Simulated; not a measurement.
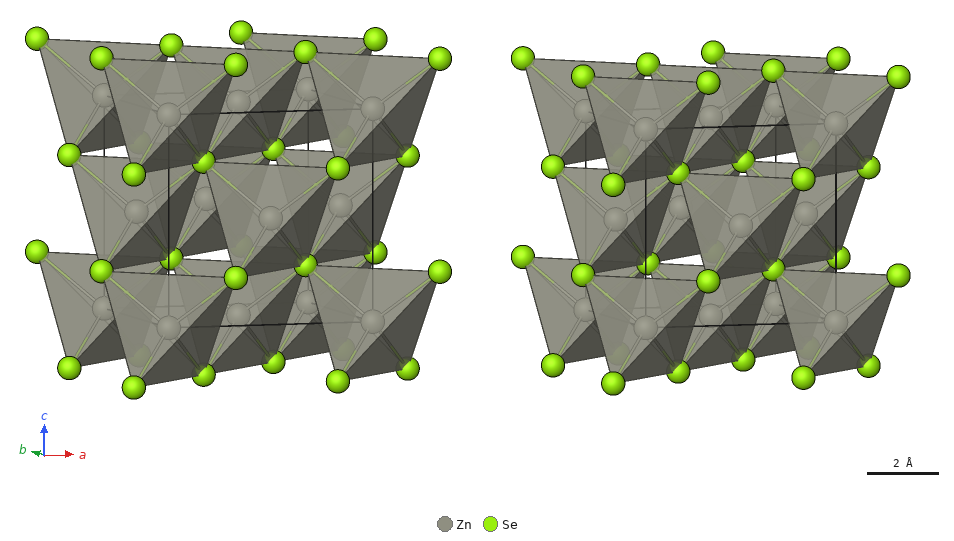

Two geometries of crystalline ZnSe (a generated structure, set up in F-43m) (coarse preliminary run), drawn at one scale. One is the start of a relaxation, the other its converged end. The picture is a polyhedral view of the conventional cell (4 times the calculation's cell), seen from a free direction. Lengths and directions refer to the drawn axes.

Level of theory: DFT PBEsol, scalar-relativistic, plane waves, PAW. Set-up: plane-wave cutoff 420 eV; k-point mesh 6 × 6 × 6; occupations gaussian; smearing width 0.1 eV; no spin polarisation; cell and atoms relaxed; force threshold 0.05 eV/Å; at most 60 steps.

> Which one is relaxed?

The right one is the relaxed one. Case: Hg → Zn, Te → Se on all its sites, cell and atoms relaxed. The atoms keep their places relative to the cell (all moves are under 0.005 Å). The volume changes by −19.0 %, with a = b = c 6.051 → 5.642 Å (−6.8 %). Some distances before and after: Se–Zn 2.620 → 2.443 Å. The space group stays F-43m (No. 216). After 3 accepted moves (4 points after the start) the energy has fallen by 174 meV per atom. All forces vanish by symmetry, so only the cell relaxes. Pressure: −8.56 GPa at the start and −0.27 GPa at the end. The SCF was repeated once at an unchanged geometry on a basis and grid sized afresh for the cell, which shifted the energy by 1.1 meV per atom at most.

Run time: the PBEsol cell relaxation behind this (2 atoms in its input) needed 5.9 s of wall time on one thread of AMD EPYC 7R43 (Zen 3), with a peak memory of 0.39 GiB. Command: `dft run input.yaml --threads 1 --pin off --max-ram 2560MiB --backend cpu --events-out ev --progress --plain --runs-dir out`. The host was shared, so the time is rough. The program was a development build.
